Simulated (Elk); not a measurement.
Program: Elk.

```
tasks
  0
  110
  115

xctype
  20

rgkmax
  8.0

gmaxvr
  16.0

lmaxapw
  10

lmaxo
  7

lmaxi
  3

nrmtscf
  2.0

nempty
  8

epspot
  1e-06

epsengy
  1e-05

maxscl
  120

hmaxvr
  6.0

lradstp
  4

swidth
  0.001

solscf
  1000

tforce
  .true.

sppath
  './'

avec
  0.00000000000 6.09814620417 6.09814620417
  6.09814620417 0.00000000000 6.09814620417
  6.09814620417 6.09814620417 0.00000000000

atoms
  2
  'Te.in'
  1
  0.500000000000 0.500000000000 0.500000000000   0.000 0.000 0.000
  'Pb.in'
  1
  0.000000000000 0.000000000000 0.000000000000   0.000 0.000 0.000

ngridk
  8 8 8
```

System: TePb (Fm-3m, 2 atoms in the cell).
Method: DFT, PBE, all-electron APW+lo, non-relativistic limit (speed of light scaled up) (Elk 11.2.3, patched build); R·Gmax 8, smearing of 0.027 eV, 8×8×8 k-mesh.

Q: Will this run converge, and how?

A: It did not converge: it stopped after 120 loops. The potential change stalls around 2 × 10⁻⁶ from about step 13 on.

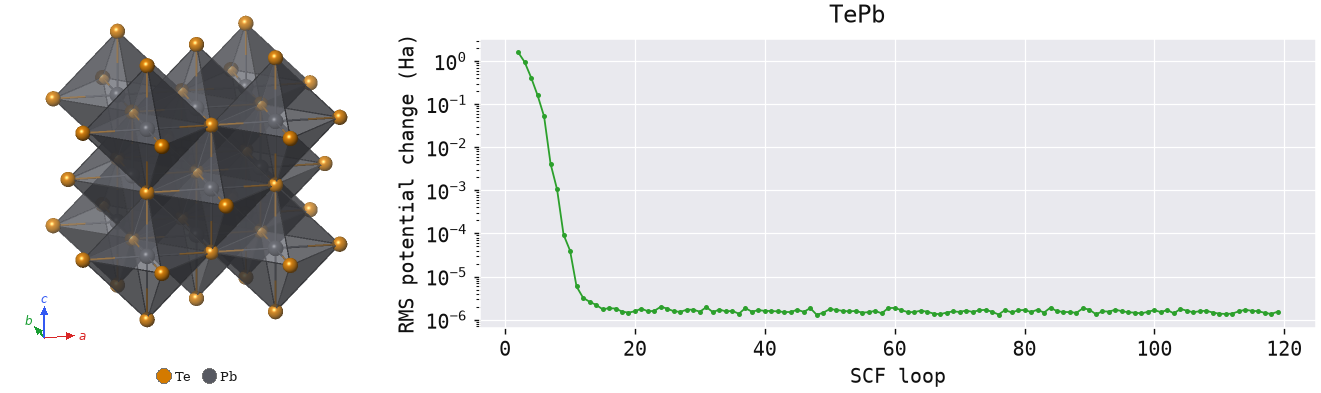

Beside the plot: the structure in its conventional cell.

SCF loops of a calculation: RMS potential change. The target for the potential change is 10⁻⁶ Ha, and the program also tests an averaged energy change.

Run time: the Elk run behind this (2 atoms in its input) lasted 3.5 min of wall time on one thread (processor not recorded).
